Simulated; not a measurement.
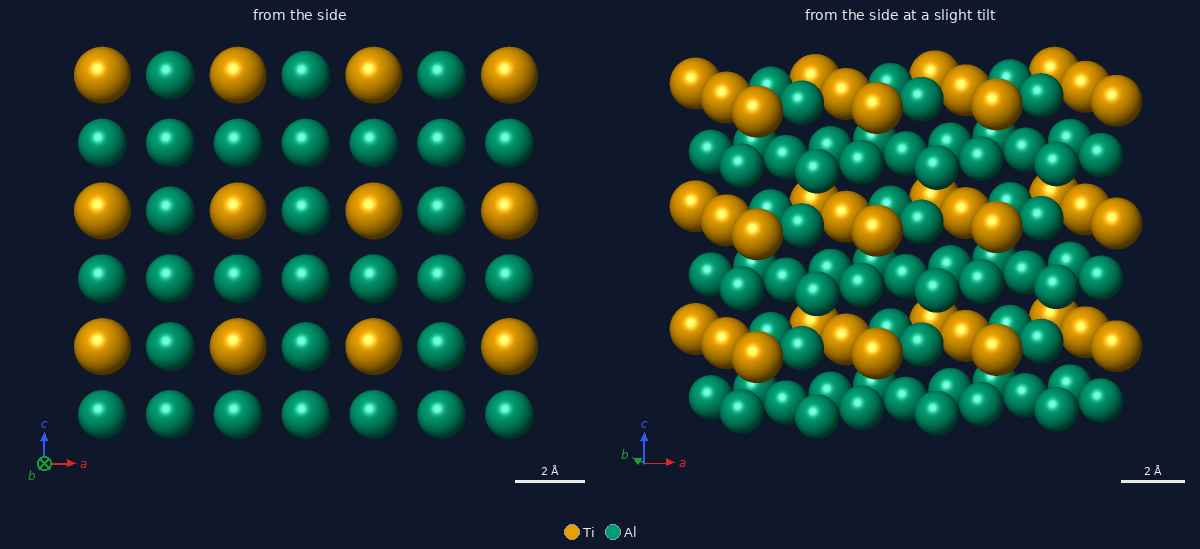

A spheres-only picture of a periodic slab, seen from the side and from the side at a slight tilt. The surface normal points up in side views; the vacuum is left out. 3×2 cells are drawn in the plane, with atoms at the edges repeated.

The cell holds 3 Ti, 9 Al.

Which elements lie outermost on each side?

Answer. The top face ends in Al and Ti, the bottom face in Al. The faces differ, so the slab can carry a dipole.

What height do the atoms span?

Answer. About 10 Å from the lowest to the highest atom.

What is the stacking of atomic planes, top to bottom?

Answer. Six planes: TiAl / Al / TiAl / Al / TiAl / Al.

Its origin is a structure listed in the Materials Project. The crystal was then opened or pressed together across a cut. It was run through an electronic-structure code as a DFT input.

At this level of theory the run's own cell isn't at rest (forces up to 1.2 eV/Å), so its distances can differ from those at equilibrium, the more so the softer the solid.

Run time: a run of the PBEsol single point behind this (12 atoms in its input) took 49 s of wall time on 2 threads of Arm Neoverse V2, with a peak memory of 0.91 GiB. The host was shared, so the time is rough. The program was a development build.
